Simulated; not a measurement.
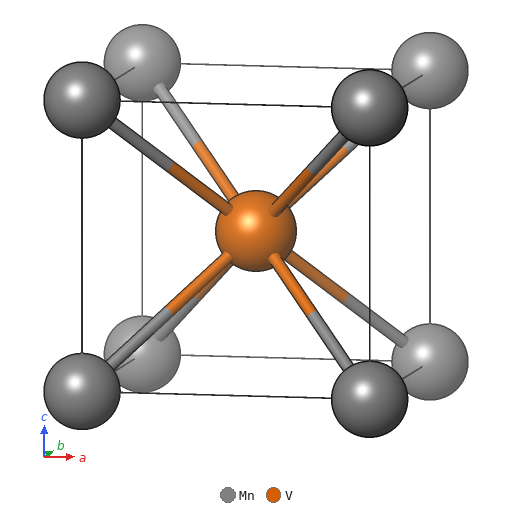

System: MnV, space group Pm-3m (No. 221). The picture shows the conventional cell.

The given structure:
```yaml
crystal:
  lattice:
    - [2.90000, 0.00000, 0.00000]
    - [0.00000, 2.90000, 0.00000]
    - [0.00000, 0.00000, 2.90000]
  atoms:
    - { symbol: Mn, position: [0.00000, 0.00000, 0.00000] }
    - { symbol: V, position: [0.50000, 0.50000, 0.50000] }
```

Input of one of the runs behind the figure:
```
crystal:
  lattice:
    - [2.9, 0.0, 0.0]
    - [0.0, 2.9, 0.0]
    - [0.0, 0.0, 2.9]
  atoms:
    - { symbol: Mn, position: [0.0, 0.0, 0.0], spin: 4.0 }
    - { symbol: V, position: [0.5, 0.5, 0.5], spin: 1.5 }
magnetization:
  spin_polarized: true
kpoints:
  mp_grid: { grid: [11, 11, 11] }
  band_path:
    path:
      - [0.0, 0.0, 0.0]
      - [0.0, 0.5, 0.0]
      - [0.5, 0.5, 0.0]
      - [0.0, 0.0, 0.0]
      - [0.5, 0.5, 0.5]
      - [0.0, 0.5, 0.0]
      - [0.5, 0.5, 0.5]
      - [0.5, 0.5, 0.0]
    npoints: 8
scf:
  occupations: { method: fermi_dirac, width: 0.05 }
hamiltonian:
  xc: pbe
  pseudopotentials: { kind: paw }
output:
  forces: true
  stress: true
  eigenvalues: true
  efg: { contact_densities: true }
  populations: true
  bader: true
  dos: { projected: true, de: 0.2, e_range: [-14, 8] }
```

How it was computed, with an electronic-structure code: periodic Kohn-Sham DFT of a crystal at fixed atoms, scaled to the stated factor times the given cell; pressure positive in compression. Level: PBE, collinear spin. The state reached is without moments.

- method: frozen-core PAW
- relativity: scalar
- k mesh: 11×11×11
- occupations: Fermi–Dirac
- smearing width: 0.05 eV
- wave cutoff: 420 eV
- PAW set: soft_2

V(given) is 12.19 Å³/atom.

What does the calculation give for the pressure against V/V(given)? The V/V(given) takes the values 0.950, 0.975, 1.000, 1.025, 1.050.

The pressure falls from 5.4 GPa at V/V(given) 0.950 to −16.1 GPa at 1.050, and changes sign near 0.971. The volume at zero pressure from a fit of the pressures is 11.8 Å³/atom. The bulk modulus from that fit is 242 GPa.

| V/V(given) | pressure (GPa) |
| --- | --- |
| 0.950 | 5.4 |
| 0.975 | −1.1 |
| 1.000 | −6.8 |
| 1.025 | −11.8 |
| 1.050 | −16.1 |

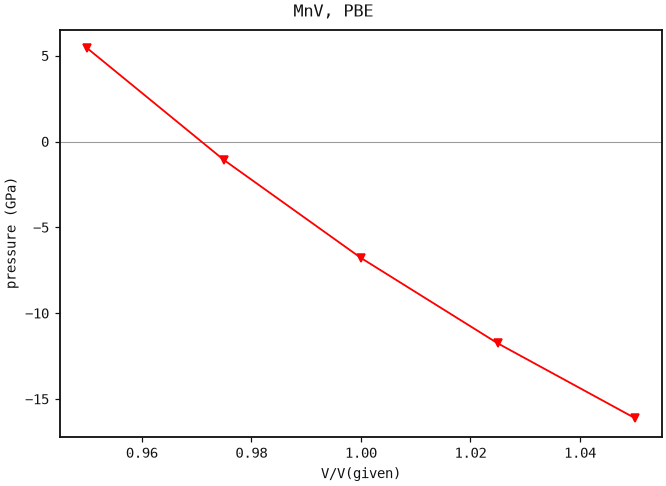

Keep in mind: the moment on Mn can depend on the start.

Timing: 5 timed runs behind this (inputs of 2 atoms) took 8 to 22 s of wall time each (median 9.1 s), on one thread (processor not recorded). The program was a development build.
